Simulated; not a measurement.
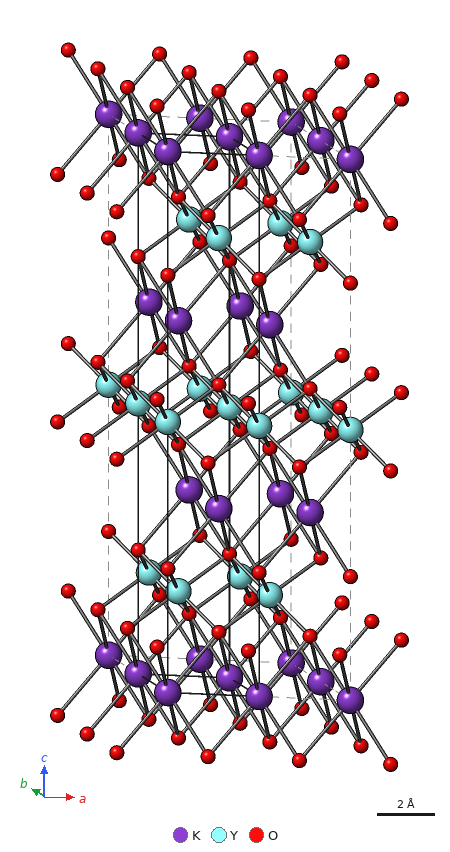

View slightly off an axis, drawn as a ball-and-stick model. The solid frame is a single conventional unit cell within a 2×2×1 block. Some neighbours outside the box are added.

KYO2, space group R-3m (No. 166), a = 3.28 Å, b = 3.28 Å, c = 19.51 Å, α = 90.00°, β = 90.00°, γ = 120.00°.

Run with DFT LDA, scalar-relativistic, plane waves, PAW and these settings: 420 eV cutoff, k-points about 0.25 Å⁻¹ apart, Gaussian smearing of 0.05 eV, no spin polarisation.

> What is the electronic character?

An insulator at this level, with a gap of 3.81 eV on the k-mesh (the true edges may lie between mesh points, so the gap can be somewhat smaller).

> Which way would the volume go on relaxing?

The computed pressure is 1.9 GPa (compressed: it would expand). The stress isn't hydrostatic: its largest component is 9.5 GPa in size.

Its origin is a structure listed in the Materials Project. The cell was then strained or its atoms displaced on purpose. An electronic-structure calculation with the program was run on it.

The LDA single point behind this (4 atoms in its input) took 6.2 s (wall time) on one thread (processor not recorded). The program was a development build.
